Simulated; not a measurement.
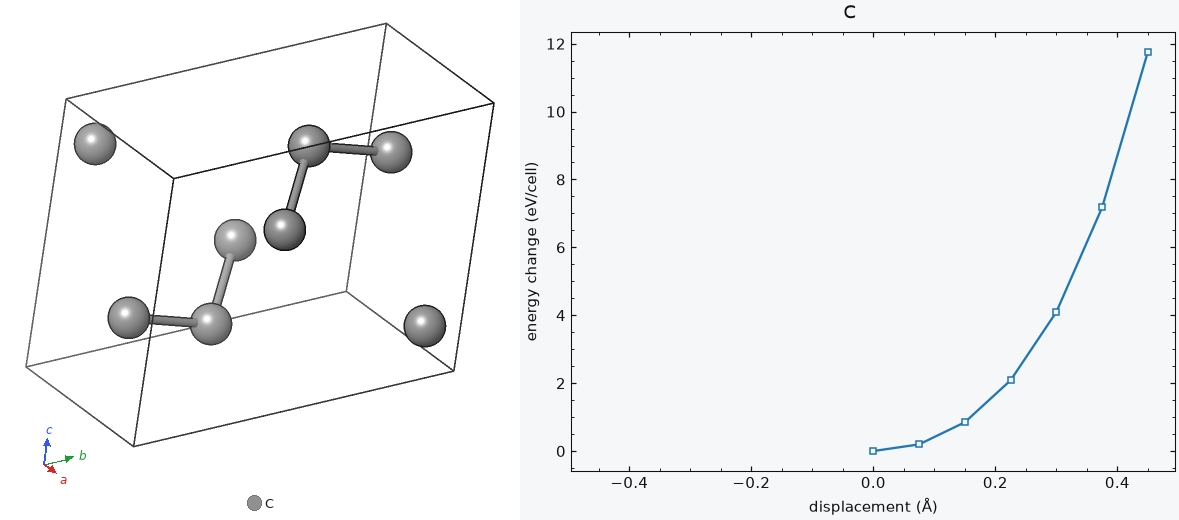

The figure shows the energy change against displacement for C, space group R-3m (No. 166). The cell is drawn beside the plot.

Starting cell:
```
CELL_PARAMETERS angstrom
1.39167 2.44487 -3.33730
1.39167 -2.44487 -3.33730
-2.84293 0.00000 -3.31411
ATOMIC_POSITIONS crystal
C 0.91662 0.41662 0.66662
C 0.41662 0.91662 0.66662
C 0.91662 0.91662 0.16662
C 0.41662 0.41662 0.16662
C 0.08338 0.58338 0.33338
C 0.58338 0.08338 0.33338
C 0.08338 0.08338 0.83338
C 0.58338 0.58338 0.83338
```

How it was computed, with an electronic-structure code: one atom of a crystal moved along a line, all else fixed, by plane-wave density functional theory with PAW datasets, free energies less that of the undisturbed cell; scalar-relativistic. Level: LDA, no spin polarisation.

```json
{"setting": "wave cutoff", "value": "420 eV"}
{"setting": "k mesh", "value": "8×8×8"}
{"setting": "occupations", "value": "Gaussian"}
{"setting": "smearing width", "value": "0.05 eV"}
{"setting": "k shift", "value": "(0, 0, 0) (mesh steps)"}
{"setting": "start", "value": "relaxed"}
{"setting": "moved atom", "value": "1"}
{"setting": "direction", "value": "(1, 0, -0.00618) (Cartesian unit vector)"}
```

The points at displacement −0.450 Å, −0.300 Å and −0.150 Å are left out of the plot. What values does the calculation give there?

```csv
displacement (Å),energy change (eV/cell)
-0.450,4.5
-0.300,2.3
-0.150,0.6
```

Limits of the calculation: atoms far too close at some points of the scan.

Timing: 10 of the runs behind this (LDA single point; inputs of 8 atoms) needed 4.8 to 13 s of wall time each (median 9 s), on one thread of virtual AMD Turin (Zen 5). Launch command: `dft run input.yaml --threads 1 --pin off --max-ram 2560MiB --backend cpu --events-out ev --progress --plain --runs-dir out`. The hosts were shared, and the program was a development build.
